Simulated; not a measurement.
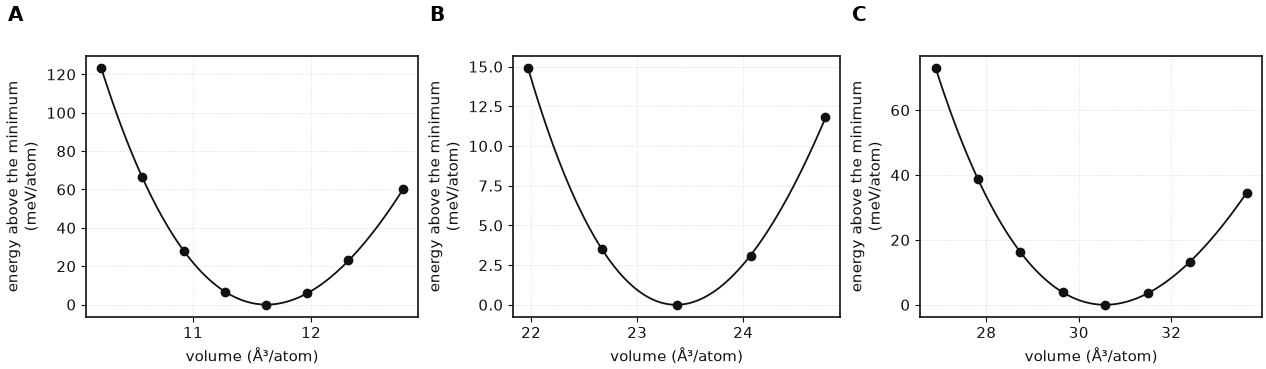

Each panel shows the energy above the minimum against volume for one of these solids: BaBrF, P4/nmm (No. 129); BaMg₂Sb₂, P-3m1 (No. 164); SnO₂, Pbcn (No. 60).

Computed with an electronic-structure code: third-order Birch-Murnaghan fit to density functional energies at scaled volumes of the given relaxed cell, shape and atoms relaxed at each volume (as far as symmetry leaves them free); energies count from the fitted minimum; plane waves with PAW datasets, Γ-centred k mesh. Level: LDA, no spin polarisation.

> Which panel belongs to which solid?

A is SnO₂ (energy above the minimum from −0.1 meV/atom to 123.1 meV/atom, V0 11.62 Å³/atom, B0 194 GPa); B is BaBrF (energy above the minimum from 0.0 meV/atom to 14.9 meV/atom, V0 23.37 Å³/atom, B0 50.3 GPa); C is BaMg₂Sb₂ (energy above the minimum from 0.0 meV/atom to 73.0 meV/atom, V0 30.57 Å³/atom, B0 42.6 GPa).

For BaMg₂Sb₂, limits of the calculation: a crossing between the sampled k points may be missed.

For SnO₂, limits of the calculation: a crossing between the sampled k points may be missed.

Time and hardware: 21 of the runs behind this (inputs of 5 to 12 atoms) took 26 s to 2.5 min of wall time each (median 32 s), on 1 to 2 threads of Arm Neoverse V1 or Arm Neoverse V2. The hosts were shared with other jobs. The program was a development build.
